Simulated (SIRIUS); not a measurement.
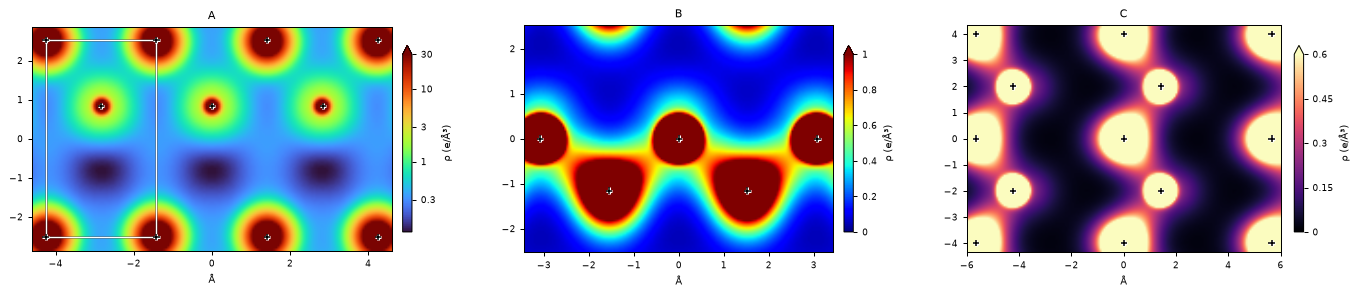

The total electron density of 3 systems, each on a plane through atoms (crosses mark nuclei in the plane).

These are results of Kohn-Sham DFT of a periodic cell, PBE, all-electron FP-LAPW in SIRIUS, not measurements.

System 1: SiC, the (101̄) plane of the conventional cell. Space group P1; not relaxed (largest force 1.5 eV/Å).

System 2: WC, the (110) plane of the conventional cell. Space group P-6m2.

System 3: AlAs, the (101) plane of the conventional cell. Space group F-43m.

```cif
data_structure
_symmetry_space_group_name_H-M 'P 1'
_symmetry_Int_Tables_number 1
_cell_length_a 5.6608
_cell_length_b 5.6608
_cell_length_c 5.6608
_cell_angle_alpha 90.000
_cell_angle_beta 90.000
_cell_angle_gamma 90.000
_cell_volume 181.40
loop_
_atom_site_label
_atom_site_type_symbol
_atom_site_fract_x
_atom_site_fract_y
_atom_site_fract_z
_atom_site_occupancy
As1 As 0.75000 0.75000 0.25000 1
As2 As 0.25000 0.75000 0.75000 1
As3 As 0.25000 0.25000 0.25000 1
As4 As 0.75000 0.25000 0.75000 1
Al1 Al 0.50000 0.50000 0.00000 1
Al2 Al 0.00000 0.50000 0.50000 1
Al3 Al 0.00000 0.00000 0.00000 1
Al4 Al 0.50000 0.00000 0.50000 1
```

**Match each panel to its system.**

Panel A is system 2, WC: the plane holds W and C. W–C (2.20 Å): ρ is about 0.67 e/Å³ halfway. Panel B is system 1, SiC: the plane holds Si and C. Si–C (1.94 Å): ρ at the midpoint is about 0.82 e/Å³. Panel C is system 3, AlAs: the plane holds As and Al. Al–As (2.45 Å): ρ is about 0.48 e/Å³ halfway.

Cost: 3 timed runs behind this (PBE single point; inputs of 2 atoms) took 39 s to 14 min of wall time each, on one thread of Arm Neoverse N1 or Arm Neoverse V2. The hosts were shared with other jobs.
